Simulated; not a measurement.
# Field-gradient calculation, with input and output: SnC₂S₂N₂ (part 1 of 2)

SnC₂S₂N₂ (14 atoms in the cell), computed with DFT, PBE, plane waves, PAW, no spin polarisation.

The structure derives from an entry of the Crystallography Open Database. Figures and captions count atoms from 1; the log counts them from 0 in places.

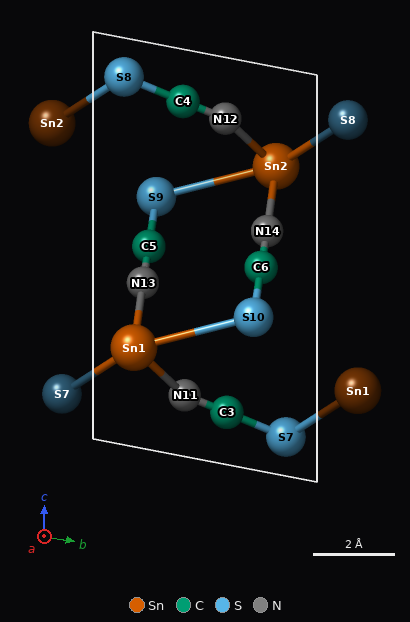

*The input geometry (ball-and-stick view of the cell of the calculation, along the a axis; neighbours outside the cell are drawn fainter; atoms are numbered from 1 in the order of the input).*

### Input file
```yaml
crystal:
  lattice:
    - [4.8792, 0.0, 0.0]
    - [-0.31894, 5.66042, 0.0]
    - [-1.29691, -1.90906, 9.91955]
  atoms:
    - { symbol: Sn, position: [0.67838, 0.18264, 0.24364] }
    - { symbol: Sn, position: [0.32162, 0.81736, 0.75636] }
    - { symbol: C, position: [0.3161, 0.598, 0.12839] }
    - { symbol: C, position: [0.6839, 0.402, 0.87161] }
    - { symbol: C, position: [0.3003, 0.2494, 0.49937] }
    - { symbol: C, position: [0.6997, 0.7506, 0.50063] }
    - { symbol: S, position: [0.23741, 0.86145, 0.09592] }
    - { symbol: S, position: [0.76259, 0.13855, 0.90408] }
    - { symbol: S, position: [0.1209, 0.2832, 0.62518] }
    - { symbol: S, position: [0.8791, 0.7168, 0.37482] }
    - { symbol: "N", position: [0.3627, 0.4093, 0.15043] }
    - { symbol: "N", position: [0.6373, 0.5907, 0.84957] }
    - { symbol: "N", position: [0.4208, 0.2229, 0.40715] }
    - { symbol: "N", position: [0.5792, 0.7771, 0.59285] }
kpoints:
  mp_grid: { grid: [6, 5, 3], shift: [0.5, 0.5, 0.5] }
scf:
  occupations: { method: fermi_dirac, width: 0.02 }
hamiltonian:
  xc: pbe
  pseudopotentials: { kind: paw }
output:
  forces: true
  stress: true
  populations: true
  efg:
    quadrupole_moments_barn: { Sn: -0.132, S: -0.0694, "N": 0.02044 }
    contact_densities: true
  write_density: true
  write_potential: true
  elf: true
  volumetric_format: npy
basis:
  ecutrho_ratio: 6
```

Hardware: 1 thread of Arm Neoverse V2, 24 GiB of memory available, shared host.

Run as:
```bash
dft run input.yaml --threads 1 --pin off --max-ram 3072MiB --backend cpu --events-out ev --progress --plain --runs-dir out
```

### The program's output
```
Sn: output.efg is read without spin–orbit coupling, which moves field gradients at and beside such atoms by some per cent and up to a factor of two; PAW files take it under magnetization.noncollinear and magnetization.spin_orbit
Engine: dft, aarch64-unknown-linux-gnu
Pseudopotentials: kind: paw
Pseudopotential: Sn, paw, valence charge 14, recommended cutoff 420 eV (normal), Sn.paw
Pseudopotential: C, paw, valence charge 4, recommended cutoff 420 eV (normal), C.paw
Pseudopotential: S, paw, valence charge 6, recommended cutoff 420 eV (normal), S.paw
Pseudopotential: N, paw, valence charge 5, recommended cutoff 420 eV (normal), N.paw
Functional definition: PBE
  parameter kappa = 0.804
  parameter beta = 0.06672455060314922
  exchange = pbe_x(kappa = kappa, mu = beta*pi^2/3)
  correlation = pbe_c(beta = beta)
Crystal: 14 atoms, lattice volume = 273.961 Å³
Basis set: ecut = 420 eV, 5347 PW (Γ), exchange–correlation on 80×96×180 points (8 copies of the dense FFT grid, shifted against one another)
Bands: 58, of which v1, the nominal top of the filled ones, is band 44 counted from 1 (43 counted from 0)
Symmetry: 2 space group operations
Space group: P-1 (ITA 2), of the structure as read, at distance tolerance 6.5e-5 Å
k-points: 45 of 90
Non-local potential: Sn, projectors of the file, l = 0: 2, l = 1: 2, l = 2: 2, l = 3: 2
Non-local potential: C, projectors of the file, l = 0: 2, l = 1: 2, l = 2: 1
Non-local potential: S, projectors of the file, l = 0: 2, l = 1: 2, l = 2: 2
Non-local potential: N, projectors of the file, l = 0: 2, l = 1: 2, l = 2: 1
PAW form: soft (Blöchl's): semilocal exchange-correlation on the pseudo side does not see the compensation charge
PAW one-centre angular grid: Sn, 590 points (default); XC on 64 Gauss nodes
PAW one-centre angular grid: C, 110 points (default); XC on 64 Gauss nodes
PAW one-centre angular grid: S, 110 points (default); XC on 64 Gauss nodes
PAW one-centre angular grid: N, 110 points (default); XC on 64 Gauss nodes
Initial density: superposition of atomic densities (neutral atoms: chi_scale 0, normalization atom), corrected by the library's trained network
Initial wavefunctions: pseudopotential atomic-orbital guess
Functional: x = pbe(κ = 0.804, μ = 0.2195149727645171), c = pbe(β = 0.06672455060314922)
SCF iter   1: F=—  HF=-18194.020628 eV  |F-HF|=—  |Δ(HF+E_count)|=         —  Δρ=1.98e-3  dr2=8.18e-3  ethr=1.77e-3  ⟨swp⟩=6.1  Hψ=11117  notcnv=0  defer=33
preconditioner: auto → Resta (q_TF=auto, 2.258 Å⁻¹)  ε∞=3.1  [insulator: Δε(μ)=2.547 eV  Ē_g=14.443 eV  σ=0.020 eV  W_gap=1.00  n_scr=50 (ndim 8)  ℏωp=21.0 eV  f_vac=0.047  D(μ)=0.00/eV (n_scr^D=0)  ε∞_Penn≈3.1]
SCF iter   2: F=—  HF=-18194.023505 eV  |F-HF|=—  |Δ(HF+E_count)|=   2.88e-3  Δρ=1.00e-3  dr2=1.77e-3  ethr=9.30e-6  ⟨swp⟩=2.1  Hψ=5316  notcnv=0  defer=316
SCF iter   3: F=—  HF=-18194.026529 eV  |F-HF|=—  |Δ(HF+E_count)|=   3.02e-3  Δρ=5.09e-4  dr2=4.67e-4  ethr=2.01e-6  ⟨swp⟩=2.0  Hψ=3824  notcnv=0  defer=316
SCF iter   4: F=—  HF=-18194.027633 eV  |F-HF|=—  |Δ(HF+E_count)|=   1.10e-3  Δρ=1.39e-4  dr2=6.52e-5  ethr=5.31e-7  ⟨swp⟩=2.0  Hψ=3824  notcnv=0  defer=316
SCF iter   5: F=—  HF=-18194.027718 eV  |F-HF|=—  |Δ(HF+E_count)|=   8.57e-5  Δρ=5.70e-5  dr2=9.88e-6  ethr=7.41e-8  ⟨swp⟩=2.5  Hψ=4166  notcnv=0  defer=316
SCF iter   6: F=—  HF=-18194.027727 eV  |F-HF|=—  |Δ(HF+E_count)|=   8.99e-6  Δρ=2.25e-5  dr2=1.68e-6  ethr=1.12e-8  ⟨swp⟩=2.0  Hψ=4274  notcnv=0  defer=316
SCF iter   7: F=—  HF=-18194.027728 eV  |F-HF|=—  |Δ(HF+E_count)|=   4.40e-7  Δρ=1.12e-5  dr2=4.17e-7  ethr=1.91e-9  ⟨swp⟩=2.0  Hψ=4236  notcnv=0  defer=316
SCF iter   8: F=—  HF=-18194.027728 eV  |F-HF|=—  |Δ(HF+E_count)|=   1.97e-7  Δρ=6.63e-6  dr2=1.46e-7  ethr=4.73e-10  ⟨swp⟩=2.0  Hψ=3824  notcnv=0  defer=316
SCF iter   9: F=-18194.027728 eV  HF=-18194.027728 eV  |F-HF|=9.41e-9  |Δ(HF+E_count)|=   1.67e-8  Δρ=1.38e-6  dr2=5.39e-9  ethr=1.14e-10  ⟨swp⟩=16.2  Hψ=19976  notcnv=0
SCF 1 converged in 9 iterations: F = -18194.027728 eV  dr2 = 5.39e-9
  greatest PAW one-centre occupation: 0.993 electrons in one spin orbital (limit 2), on the Sn atom at site 1 (counted from 0), in its partial waves of l = 2
```

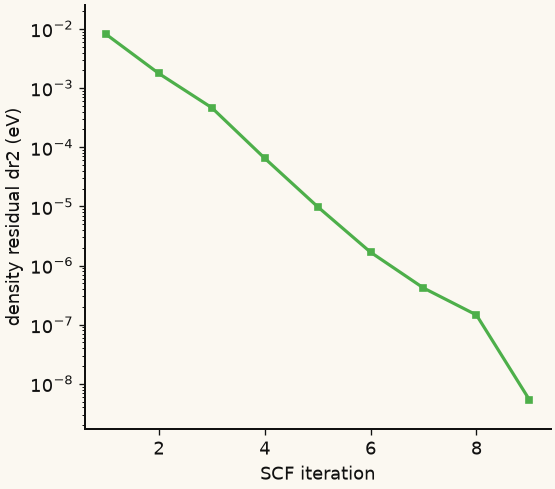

*Convergence of the self-consistent field: density residual dr2 against the SCF iteration.*

The residual falls at every step.

```
SCF converged after 9 iterations
Free energy (F): -18194.027728 eV
Harris-Foulkes:  -18194.027728 eV  (|F-HF|=9.41e-9)
Internal energy: -18194.027728 eV  (E = F + TS)
E sigma→0 (E₀):  -18194.027728 eV
Fermi energy:    4.755102 eV
--- Per-component energies (eV) ---
  E_band       = -567.390311
  E_kinetic    = 1665.957053
  E_local      = -5182.408938  (includes V_loc(G=0)·N_el)
  E_nonlocal   = 351.478329
  E_hartree    = 2245.522730
  E_xc         = -1574.673184
  E_vxc        = -1067.907833  (∫ρ·V_xc dr)
  E_paw        = -11575.885636  (= ΣΔE_a)
  E_vpaw       = -825.553950  (= ΣTr[D̂ρ^β])
  E_aug_tail   = 0.000040  (compensation charges beyond the density's cutoff)
  E_ewald      = -4124.018121
  E_smearing   = -0.000000  (= −TS)
  E_closure    = 0.000000  (closes the sum)
  Σ components = -18194.027728   (vs F -18194.027728, Δ=0.00e0)
--- Forces (eV/Å), atoms counted from 1 ---
  atom   1  Sn     0.13082643    -0.00290796    -0.03384182
  atom   2  Sn    -0.13082643     0.00290796     0.03384182
  atom   3  C     -0.51526166     2.15824784    -0.44401198
  atom   4  C      0.51526166    -2.15824784     0.44401198
  atom   5  C     -1.29050654    -0.04134014     1.65914929
  atom   6  C      1.29050654     0.04134014    -1.65914929
  atom   7  S      0.04673992    -0.24501564     0.02422094
  atom   8  S     -0.04673992     0.24501564    -0.02422094
  atom   9  S      0.11033858    -0.01044750    -0.10966579
  atom  10  S     -0.11033858     0.01044750     0.10966579
  atom  11  N      0.39973743    -1.87721708     0.33225802
  atom  12  N     -0.39973743     1.87721708    -0.33225802
  atom  13  N      1.09382691     0.02252860    -1.41176051
  atom  14  N     -1.09382691    -0.02252860     1.41176051
  max |Σ_I F_I| component: 0.00e0 eV/Å
--- Stress (GPa, compression-positive) ---
        2.929154      -0.343937      -1.031972
       -0.343937       3.657621      -0.410587
       -1.031972      -0.410587       3.375022
  P = ⅓ Tr σ = 3.3206 GPa (33.206 kbar)
--- PAW observables at the nuclei: V_zz in 10²¹ V/m², potentials from the cell's mean, atoms counted from 1 ---
  atom   1  Sn V_zz =   -14.653977   η = 0.1664   by run symmetry: allowed   C_q = +46.7718 MHz
            electrostatic potential = -8165.986513 V   contact ρ = 1236483.068253 e/Å³
  atom   2  Sn V_zz =   -14.653977   η = 0.1664   by run symmetry: allowed   C_q = +46.7718 MHz
            electrostatic potential = -8165.986513 V   contact ρ = 1236483.068253 e/Å³
  atom   3  C  V_zz =    -2.980746   η = 0.0683   by run symmetry: allowed
            electrostatic potential = -410.237059 V   contact ρ = 869.440380 e/Å³
  atom   4  C  V_zz =    -2.980746   η = 0.0683   by run symmetry: allowed
            electrostatic potential = -410.237059 V   contact ρ = 869.440380 e/Å³
  atom   5  C  V_zz =    -2.982940   η = 0.0045   by run symmetry: allowed
            electrostatic potential = -410.284871 V   contact ρ = 869.357162 e/Å³
  atom   6  C  V_zz =    -2.982940   η = 0.0045   by run symmetry: allowed
            electrostatic potential = -410.284871 V   contact ρ = 869.357162 e/Å³
  atom   7  S  V_zz =   +20.625619   η = 0.3892   by run symmetry: allowed   C_q = -34.6115 MHz
            electrostatic potential = -1629.600204 V   contact ρ = 19769.465676 e/Å³
  atom   8  S  V_zz =   +20.625619   η = 0.3892   by run symmetry: allowed   C_q = -34.6115 MHz
            electrostatic potential = -1629.600204 V   contact ρ = 19769.465676 e/Å³
  atom   9  S  V_zz =   +20.102222   η = 0.2491   by run symmetry: allowed   C_q = -33.7332 MHz
            electrostatic potential = -1629.913911 V   contact ρ = 19769.259484 e/Å³
  atom  10  S  V_zz =   +20.102222   η = 0.2491   by run symmetry: allowed   C_q = -33.7332 MHz
            electrostatic potential = -1629.913911 V   contact ρ = 19769.259484 e/Å³
  atom  11  N  V_zz =    -3.291033   η = 0.3878   by run symmetry: allowed   C_q = -1.6266 MHz
            electrostatic potential = -510.555496 V   contact ρ = 1416.248980 e/Å³
  atom  12  N  V_zz =    -3.291033   η = 0.3878   by run symmetry: allowed   C_q = -1.6266 MHz
            electrostatic potential = -510.555496 V   contact ρ = 1416.248980 e/Å³
  atom  13  N  V_zz =    -1.713880   η = 0.2656   by run symmetry: allowed   C_q = -0.8471 MHz
            electrostatic potential = -510.629937 V   contact ρ = 1415.414519 e/Å³
  atom  14  N  V_zz =    -1.713880   η = 0.2656   by run symmetry: allowed   C_q = -0.8471 MHz
            electrostatic potential = -510.629937 V   contact ρ = 1415.414519 e/Å³
--- Band table (eV; the first three rows and the last of 45) ---
  k-point 0: bands = ["-17.2375", "-17.2368", "-17.2282", "-17.2278", "-17.2058", "-17.2051", "-17.1538", "-17.1536", "-17.1387", "-17.1385", "-14.5943", "-14.4960", "-14.4116", "-14.2286", "-10.4977", "-10.4270", "-10.3012", "-10.2034", "-5.2817", "-5.0510", "-3.4978", "-3.1642", "-2.6135", "-2.0801", "-1.8099", "-1.5163", "-1.4497", "-1.2768", "-1.1130", "-0.8904", "-0.7696", "-0.6825", "-0.4742", "-0.1928", "0.5438", "1.0450", "1.3385", "1.7844", "2.1208", "2.2177", "2.3742", "2.4662", "2.6443", "2.9823", "6.3249", "6.4005", "6.6987", "6.9026", "7.2687", "7.5302", "7.6325", "7.8630", "8.0877", "8.4091", "8.8104", "9.0380", "9.3649", "9.5054"]
  k-point 1: bands = ["-17.2375", "-17.2368", "-17.2284", "-17.2276", "-17.2057", "-17.2051", "-17.1538", "-17.1536", "-17.1388", "-17.1384", "-14.5692", "-14.5392", "-14.3915", "-14.2307", "-10.5029", "-10.4207", "-10.3007", "-10.2050", "-5.1939", "-5.1666", "-3.3913", "-3.1734", "-2.7012", "-1.9840", "-1.8145", "-1.6737", "-1.4410", "-1.2549", "-1.0353", "-0.9606", "-0.7276", "-0.6290", "-0.5495", "-0.1953", "0.6202", "0.9933", "1.1905", "1.9690", "2.0507", "2.3057", "2.3501", "2.6006", "2.7104", "2.7792", "6.3068", "6.4480", "6.5941", "6.9225", "7.3355", "7.3635", "7.6621", "7.8391", "8.1330", "8.3414", "8.9070", "9.0492", "9.2620", "9.4376"]
```

The run behind this (14 atoms in its input) took 59 s on one thread of Arm Neoverse V2. The machine was shared with other jobs. The program was a development build.
